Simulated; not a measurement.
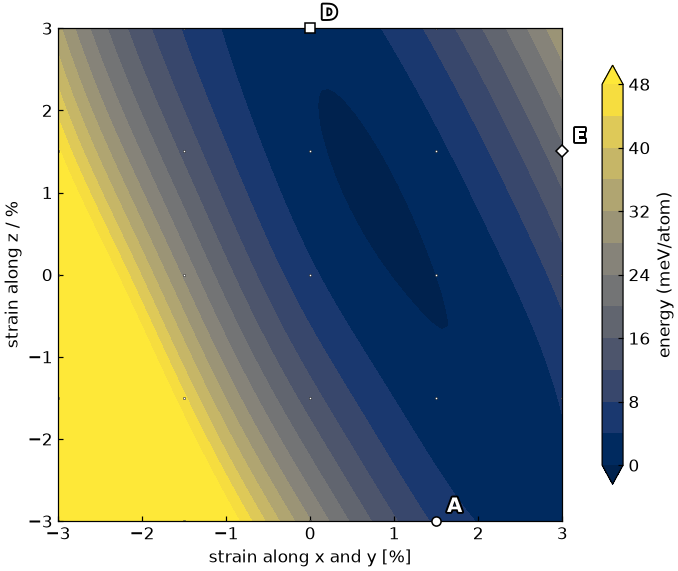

Au (Fm-3m, No. 225; 1 atom in the cell). 
- The cell is strained homogeneously, by one strain along x and y and another along z, with fractional coordinates fixed (x, y and z along the cube axes).
- The first coordinate is: strain along x and y; the second: strain along z.
- Grid: 5 × 5 points.
- Points are written as (first, second).
- Energies are in meV/atom, from the lowest grid point.
- The reference cell is the one listed in the database, not relaxed at this level.
- The calculation used DFT r2SCAN, scalar-relativistic, plane waves, PAW. Settings: cutoff 500 eV, k-mesh 20×20×20, gaussian smearing 0.15 eV, no spin polarisation.

In the figure: filled contours, dots at the grid points, one colour for all values above the top of the scale, lettered points. Between grid points the surface is interpolated.

> Rank the lettered points by energy, lowest first.

D (0.7 meV/atom), A (7 meV/atom), E (19 meV/atom).
